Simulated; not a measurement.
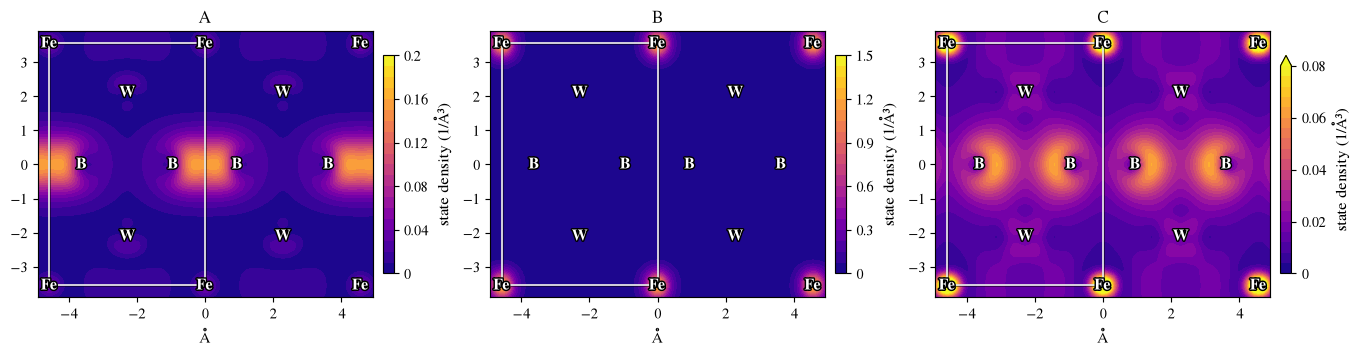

FeB2W2: densities of the states in three energy windows, on the (100) plane of the conventional cell.

Space group Immm; the calculation finds a residual pressure of about 5 GPa at this fixed cell; computed without spin polarisation. Spin-orbit coupling, left out here, splits and shifts the levels of such heavy elements, by tenths of an eV up to several eV. The cell comes from a database of computed structures, not from a measurement.

Level of theory: DFT PBE, scalar-relativistic, plane waves, PAW.

In a PAW calculation such maps are meaningful between the atoms, not at the nuclei.

```
CELL_PARAMETERS angstrom
3.15205 0.00000 0.00000
0.00000 4.56278 0.00000
0.00000 0.00000 7.09924
ATOMIC_POSITIONS crystal
Fe 0.50000 0.50000 0.50000
Fe 0.00000 0.00000 0.00000
B 0.50000 0.70657 0.00000
B 0.00000 0.20657 0.50000
B 0.50000 0.29343 0.00000
B 0.00000 0.79343 0.50000
W 0.50000 0.00000 0.70320
W 0.00000 0.50000 0.20320
W 0.50000 0.00000 0.29680
W 0.00000 0.50000 0.79680
```

> The windows, about the Fermi level, are −12.9 to −10.0 eV, −9.6 to −6.4 eV and −0.25 to +0.25 eV. Which panel shows which?

Panel A: −12.9 to −10.0 eV, a separate group of bands, mainly B 2s (45 %), W 6s (15 %) and W 5d (15 %).
Panel B: −0.25 to +0.25 eV, the states at the Fermi level, mainly Fe 3d (50 %) and W 5d (40 %).
Panel C: −9.6 to −6.4 eV, the lower third of the occupied valence band, mainly W 5d (30 %), B 2p (30 %) and B 2s (15 %).
The characters are Löwdin shares on a minimal set of atomic orbitals. At the bottom of an sp band the diffuse p orbitals of such a set take a share of s-like charge between the atoms, so the p share there is overstated.

Run time: 11 s on 2 threads of Arm Neoverse V1, with other jobs on the host, peak memory 0.58 GiB.
